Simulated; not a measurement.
Bi

Input

```
crystal:
  lattice: { a: 3.96286106, b: 3.96286106, c: 3.96286106, alpha: 90.0, beta: 90.0, gamma: 90.0 }
  space_group: 229
  reduce_to_primitive: true
  atoms:
    - { symbol: Bi, wyckoff: "2a", position: [0.0, 0.0, 0.0] }
hamiltonian:
  xc: pbe
  pseudopotentials: { kind: paw_fr }
  dispersion: d3bj
magnetization:
  noncollinear: true
  spin_orbit: true
kpoints:
  mp_grid: { grid: [9, 9, 9] }
scf:
  occupations: { method: cold, width: 0.1 }
output:
  forces: true
  stress: true
  eigenvalues: true
  write_density: true
  write_potential: true
  elf: true
  volumetric_format: npy
```

Command:

```sh
dft run input.yaml --threads 1 --pin off --max-ram 2560MiB --backend cpu --events-out ev --progress --plain --runs-dir out
```

Below, planes, directions and counts refer to the conventional cell (a = 3.96 Å, b = 3.96 Å, c = 3.96 Å, α = 90.00°, β = 90.00°, γ = 90.00°).

Space group Im-3m; a cell that goes back to a database of computed crystals (as listed there, or changed since), not necessarily the ambient phase.

The calculation used an electronic-structure code, Kohn-Sham DFT of a periodic cell, PBE with D3(BJ), spin-orbit coupling, built-in PAW.

What will maps of the valence pseudo-density and electron localisation function show?

Bi–Bi (3.43 Å): ρ at the midpoint is about 0.15 e/Å³; the ELF is about 0.30 at the midpoint: no shared electron pair shows on this line.

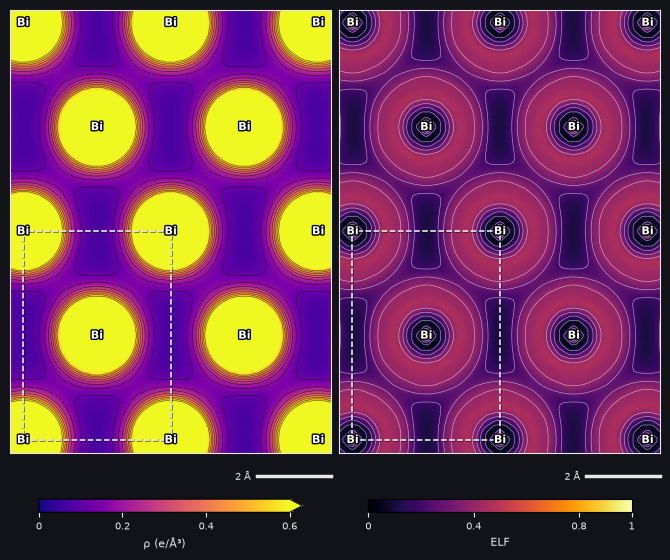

Computed valence pseudo-density and electron localisation function on the (011) plane of the conventional cell, in this order. 

Run time: a run of the calculation behind this took 5.5 s (wall time) on one thread of Intel Xeon Platinum 8375C (Ice Lake), with a peak memory of 0.42 GiB. The host was shared, and the program was a development build.
